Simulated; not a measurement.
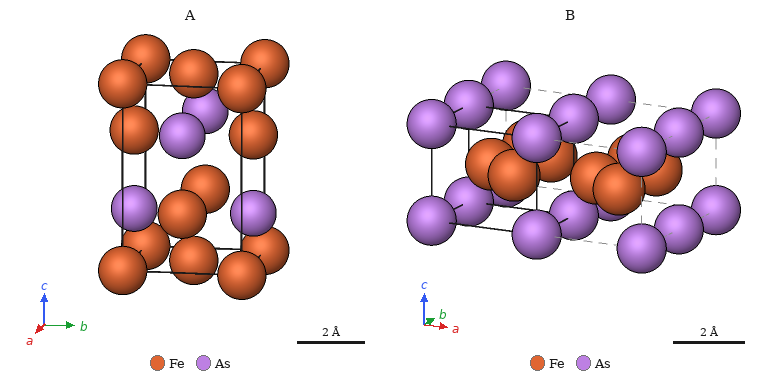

Two structures of Fe$_{2}$As, each relaxed to rest (conventional cells in solid outline, small ones repeated, not to one scale). Method: DFT PBE, scalar-relativistic, plane waves, PAW, with collinear spins.

> Identify the two structures.

A: 6 atoms a cell on a primitive tetragonal lattice, P4/nmm. B: AlB₂ type, P6/mmm.

> A or B: which is lower in energy?

A is lower, by 448 meV/atom at this level of theory (energies at zero smearing). Volumes: A 13.0, B 13.7 Å³/atom.

One or both may be structure types tried for this composition rather than known phases.

Cost: of two timed runs behind this, the shorter took 2.5 min of wall time and the longer 7.4 min, on one thread of Intel Xeon 6975P-C (Granite Rapids) or Intel Xeon at 2.5 GHz (Skylake/Cascade Lake). Shared hosts; development build.
